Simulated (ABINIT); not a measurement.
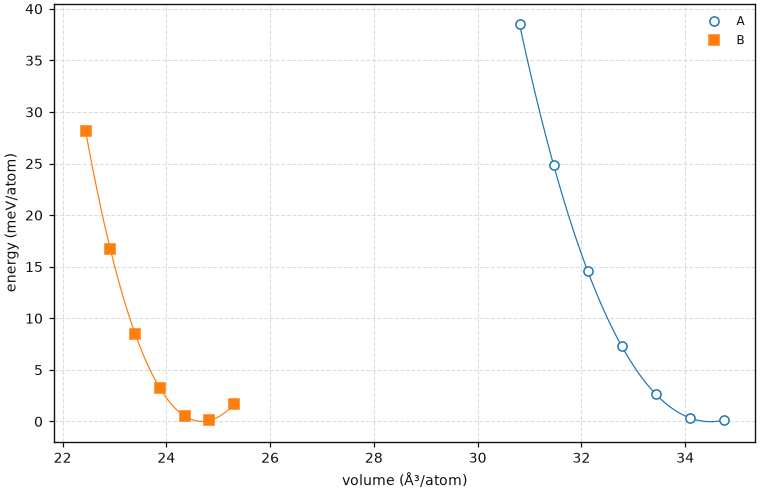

The figure compares two calculations of the energy against volume, each curve from its own zero. The first is for SrTl, space group Pm-3m (No. 221).

The cell holds 2 atoms.

How it was computed, with ABINIT 10.8.3: plane-wave DFT, no spin polarisation; energies at scaled volumes of the given cell, shape and fractions fixed, counted from the fit's minimum, third-order Birch-Murnaghan fit. Level: PBE.

```
         setting                     value
          k mesh                     7×7×7
     occupations               Fermi–Dirac
  smearing width                   0.05 eV
      potentials          JTH PAW PBE v2.0
     wave cutoff                  598.7 eV
program settings  ecut fine grid 1197.3 eV
```

In the second, Sr is replaced by Mg on all its sites, which gives MgTl in the same structure.

### Which of A and B is the second calculation, and what did the change do?

B. The equilibrium volume falls from 34.49 to 24.69 Å³/atom (−28 %) and the bulk modulus rises from 24.7 to 36.1 GPa (+46 %).

For both, limits of the calculation: pressures at fixed basis lie under the slope of the energies; spin-orbit coupling left out, heavy elements.

V0 and the bulk modulus come from third-order Birch–Murnaghan fits.

Time and hardware: of two timed runs behind this (PBE equation of state; inputs of 2 atoms), the shorter needed 70 s of wall time and the longer 2.1 min, on one thread of Arm Neoverse V1 or Arm Neoverse V2. Launch command: `abinit run.abi > log 2>&1`. The hosts were shared with other jobs, which can slow a run.
